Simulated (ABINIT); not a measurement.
# TiS2 (P-3m1) in ABINIT: convergence with nband

Aim: find how far nband must go before the results for TiS2 settle, at PBE. This setting moves, with any that are tied to it; all else stays.

Program: ABINIT 10.8.3 (patched build). These are calculated values, not measurements. Logs are shortened: lines on timing, memory, paths and dates and some standing lists are left out, and cuts for length are marked. The log counts tension as positive stress, the text compression.

## Step 1: The crystal as given

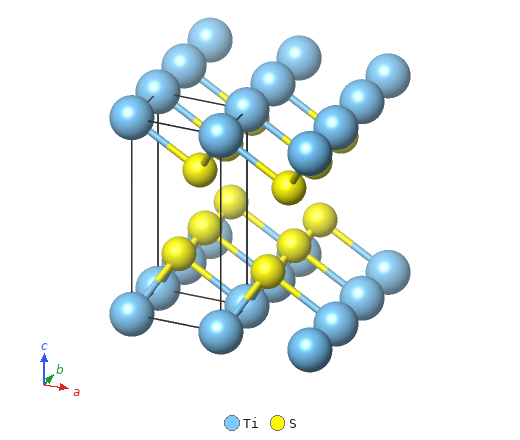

The structure, seen slightly off an axis (titanium blue, sulfur yellow).

## Step 2: With nband 13

The input, run.abi:

```
# Pseudopotentials
pp_dirpath "./"
pseudos "22_Ti_12_2.0_2.8_pbe_n_v1.0.psp8, 16_S_6_1.8_1.9_pbe_n_v1.0.psp8"

# Structure
acell 3*1.0 Angstrom
rprim
     3.4120000000     0.0000000000     0.0000000000
    -1.7060000000     2.9548786777     0.0000000000
     0.0000000000     0.0000000000     5.6950000000
ntypat 2
znucl 22 16
natom 3
typat 1 2 2
xred
     0.0000000000     0.0000000000     0.0000000000
     0.6666666667     0.3333333333     0.7500000000
     0.3333333333     0.6666666667     0.2500000000

# Plane-wave basis
ecut 30.0

# k points
kptopt 1
ngkpt 9 9 5
nshiftk 1
shiftk 0.0 0.0 0.0

# Exchange and correlation
ixc 11

# Bands and occupations
nband 13
occopt 3
tsmear 0.00183747

# SCF cycle
nstep 100
tolvrs 1.0e-10

# Output
iomode 3
prtwf 0
prtden 0
prteig 0
prtebands 0
enunit 1
```

Potentials or basis: SPMS NC PBE v1.0.

Command:

```sh
$ abinit run.abi > log 2>&1
```

run.abo:

```text
.Version 10.8.3 of ABINIT
 Symmetries : space group P-3 m 1 (#164); Bravais hP (primitive hexag.)
================================================================================
 Values of the parameters that define the memory need of the present run
     intxc =       0    ionmov =       0      iscf =       7    lmnmax =       6
     lnmax =       6     mgfft =      54  mpssoang =       3    mqgrid =    3001
     natom =       3  nloc_mem =       1    nspden =       1   nspinor =       1
    nsppol =       1      nsym =      12    n1xccc =    2501    ntypat =       2
    occopt =       3   xclevel =       2
       mpw =        3062          nfft =       55296          nkpt =          50
================================================================================
================================================================================

--------------------------------------------------------------------------------
------------- Echo of variables that govern the present computation ------------
--------------------------------------------------------------------------------
 -outvars: echo values of preprocessed input variables --------
            acell      1.8897261259E+00  1.8897261259E+00  1.8897261259E+00 Bohr
              amu      4.78800000E+01  3.20660000E+01
             ecut      3.00000000E+01 Hartree
           enunit           1
              ixc          11
         kptrlatt        9    0    0      0    9    0      0    0    5
          kptrlen      5.38099514E+01
            natom           3
            nband          13
            ngfft          32      32      54
             nkpt          50
            nstep         100
             nsym          12
           ntypat           2
           occopt           3
[... 198 lines left out ...]
 length scales=  1.889726125908  1.889726125908  1.889726125908 bohr
              =  1.000000000000  1.000000000000  1.000000000000 angstroms
 Fermi (or HOMO) energy (eV) =   5.33373   Average Vxc (eV)= -10.20740
 Eigenvalues (   eV  ) for nkpt=  50  k points:
 kpt#   1, nband= 13, wtk=  0.00247, kpt=  0.0000  0.0000  0.0000 (reduced coord)
 -52.34099  -28.56242  -28.51971  -28.51971   -8.42508   -6.74331   -0.00571    2.56141
   2.56141    5.30114    5.39692    5.39714    5.82986
 prteigrs : prtvol=0 or 1, do not print more k-points.

--- !EnergyTerms
iteration_state     : {dtset: 1, }
comment             : Components of total free energy in Hartree
kinetic             :  2.92830428057775E+01
hartree             :  2.27634801862923E+01
xc                  : -1.48055897854567E+01
Ewald energy        : -5.10485372931196E+01
psp_core            :  2.24928755033404E+00
local_psp           : -6.75251097759626E+01
non_local_psp       : -1.73617789701822E+00
internal            : -8.08196042091533E+01
'-kT*entropy'       : -1.84815956765779E-04
total_energy        : -8.08197890251101E+01
total_energy_eV     : -2.19921849548097E+03
band_energy         : -1.00835351085321E+01
...

 Cartesian components of stress tensor (hartree/bohr^3)
  sigma(1 1)= -3.20795229E-06  sigma(3 2)=  0.00000000E+00
  sigma(2 2)= -3.20795224E-06  sigma(3 1)=  0.00000000E+00
  sigma(3 3)= -3.76400420E-05  sigma(2 1)=  0.00000000E+00

-Cartesian components of stress tensor (GPa)         [Pressure=  4.3206E-01 GPa]
- sigma(1 1)= -9.43812149E-02  sigma(3 2)=  0.00000000E+00
- sigma(2 2)= -9.43812134E-02  sigma(3 1)=  0.00000000E+00
- sigma(3 3)= -1.10740827E+00  sigma(2 1)=  0.00000000E+00

== END DATASET(S) ==============================================================
================================================================================

 -outvars: echo values of variables after computation  --------
            acell      1.8897261259E+00  1.8897261259E+00  1.8897261259E+00 Bohr
           etotal     -8.0819789025E+01
            fcart     -2.7840689491E-29 -8.0369147862E-29 -0.0000000000E+00
                      -2.7840689491E-29  2.0895978444E-28  2.5162739070E-03
                       5.5681378983E-29 -1.2859063658E-28 -2.5162739070E-03
            rprim      3.4120000000E+00  0.0000000000E+00  0.0000000000E+00
                      -1.7060000000E+00  2.9548786777E+00  0.0000000000E+00
                       0.0000000000E+00  0.0000000000E+00  5.6950000000E+00
           strten     -3.2079522899E-06 -3.2079522408E-06 -3.7640042027E-05
                       0.0000000000E+00  0.0000000000E+00  0.0000000000E+00
           xangst      0.0000000000E+00  0.0000000000E+00  0.0000000000E+00
                       1.7060000000E+00  9.8495955923E-01  4.2712500000E+00
                       1.5199280433E-17  1.9699191185E+00  1.4237500000E+00
             xred      0.0000000000E+00  0.0000000000E+00  0.0000000000E+00
                       6.6666666667E-01  3.3333333333E-01  7.5000000000E-01
                       3.3333333333E-01  6.6666666667E-01  2.5000000000E-01
 Calculation completed.
```

Run time: 6 min. Hardware: 1 thread of Arm Neoverse N1, shared host; peak memory 0.09 GiB.

Results:

* Free energy: -2199.2185 eV
* Pressure: 0.4 GPa
* Largest force: 0.129 eV/Å
* Band gap on the k mesh: none (metal or under the smearing width)
* Valence electrons inside the program's atomic spheres: Ti 9.42; S 3.91

## Step 3: With nband 14

run.abi, as its differences from that of step 2:

```diff
@@ -32,3 +32,3 @@
 # Bands and occupations
-nband 13
+nband 14
 occopt 3
```

Potentials or basis: SPMS NC PBE v1.0.

Command:

```sh
$ abinit run.abi > log 2>&1
```

It took 4 min on 1 thread of Arm Neoverse N1, shared host; peak memory 0.1 GiB.

Results (log left out):

```
Free energy                                           : -2199.2185 eV
Pressure                                              : 0.4 GPa
Largest force                                         : 0.129 eV/Å
Band gap on the k mesh                                : none (metal or under the smearing width)
Valence electrons inside the program's atomic spheres : Ti 9.42; S 3.91
```

## Step 4: With nband 15

run.abi, as its differences from that of step 3:

```diff
@@ -32,3 +32,3 @@
 # Bands and occupations
-nband 14
+nband 15
 occopt 3
```

Command:

```sh
$ abinit run.abi > log 2>&1
```

Wall time 2.5 min (1 thread of Arm Neoverse N1, shared host); peak memory 0.1 GiB.

Results (log left out):

```yaml
Free_energy: -2199.2185 eV
Pressure: 0.4 GPa
Largest_force: 0.129 eV/Å
Band_gap_on_the_k_mesh: none (metal or under the smearing width)
Valence_electrons_inside_the_program's_atomic_spheres: Ti 9.42; S 3.91
```

## Step 5: With nband 16

run.abi, as its differences from that of step 4:

```diff
@@ -32,3 +32,3 @@
 # Bands and occupations
-nband 15
+nband 16
 occopt 3
```

Command:

```sh
$ abinit run.abi > log 2>&1
```

Wall time 2.4 min (1 thread of Arm Neoverse N1, shared host); peak memory 0.1 GiB.

The run converged. Its results:

| Property | Result |
| --- | --- |
| Free energy | -2199.2185 eV |
| Pressure | 0.4 GPa |
| Largest force | 0.129 eV/Å |
| Band gap on the k mesh | none (metal or under the smearing width) |
| Valence electrons inside the program's atomic spheres | Ti 9.42; S 3.91 |

## Step 6: With nband 17

run.abi, as its differences from that of step 5:

```diff
@@ -32,3 +32,3 @@
 # Bands and occupations
-nband 16
+nband 17
 occopt 3
```

Potentials or basis: SPMS NC PBE v1.0.

Command:

```sh
$ abinit run.abi > log 2>&1
```

It took 2.1 min on 1 thread of Arm Neoverse N1, shared host; peak memory 0.1 GiB.

Results (log left out):

* Free energy: -2199.2185 eV
* Pressure: 0.4 GPa
* Largest force: 0.129 eV/Å
* Band gap on the k mesh: none (metal or under the smearing width)
* Valence electrons inside the program's atomic spheres: Ti 9.42; S 3.91

## Step 7: With nband 20

run.abi, as its differences from that of step 6:

```diff
@@ -32,3 +32,3 @@
 # Bands and occupations
-nband 17
+nband 20
 occopt 3
```

Command:

```sh
$ abinit run.abi > log 2>&1
```

It took 2.5 min on 1 thread of Arm Neoverse N1, shared host; peak memory 0.11 GiB.

The run converged. Its results:

```yaml
Free_energy: -2199.2185 eV
Pressure: 0.4 GPa
Largest_force: 0.129 eV/Å
Band_gap_on_the_k_mesh: none (metal or under the smearing width)
Valence_electrons_inside_the_program's_atomic_spheres: Ti 9.42; S 3.91
```

## Step 8: With nband 26

run.abi, as its differences from that of step 7:

```diff
@@ -32,3 +32,3 @@
 # Bands and occupations
-nband 20
+nband 26
 occopt 3
```

Command:

```sh
$ abinit run.abi > log 2>&1
```

It took 3.4 min on 1 thread of Arm Neoverse N1, shared host; peak memory 0.12 GiB.

It converged, with:

- Free energy: -2199.2185 eV
- Pressure: 0.4 GPa
- Largest force: 0.129 eV/Å
- Band gap on the k mesh: none (metal or under the smearing width)
- Valence electrons inside the program's atomic spheres: Ti 9.42; S 3.91

## Step 9: Result

| nband | energy less the tightest run, at zero smearing (meV/atom) | SCF cycles | CPU time (s) | peak memory (GiB) |
| --- | --- | --- | --- | --- |
| 13 | 0.00 | 48 | 360 | 0.09 |
| 14 | 0.00 | 29 | 240 | 0.1 |
| 15 | 0.00 | 16 | 150 | 0.1 |
| 16 | 0.00 | 14 | 140 | 0.1 |
| 17 | 0.00 | 11 | 130 | 0.1 |
| 20 | 0.00 | 11 | 150 | 0.11 |
| 26 | 0.00 | 11 | 210 | 0.12 |

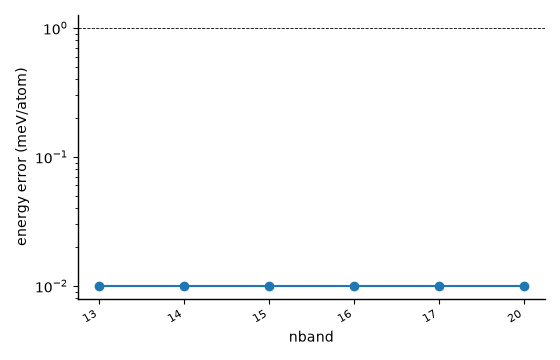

Size of the energy error against the tightest run, which is left out; errors under 0.01 meV/atom are drawn at 0.01, and the dashed line marks 1 meV/atom.

Against the tightest run, the energy stays within 1 meV/atom from 13 on. The tightest run that finished is the yardstick and may itself not be fully converged.
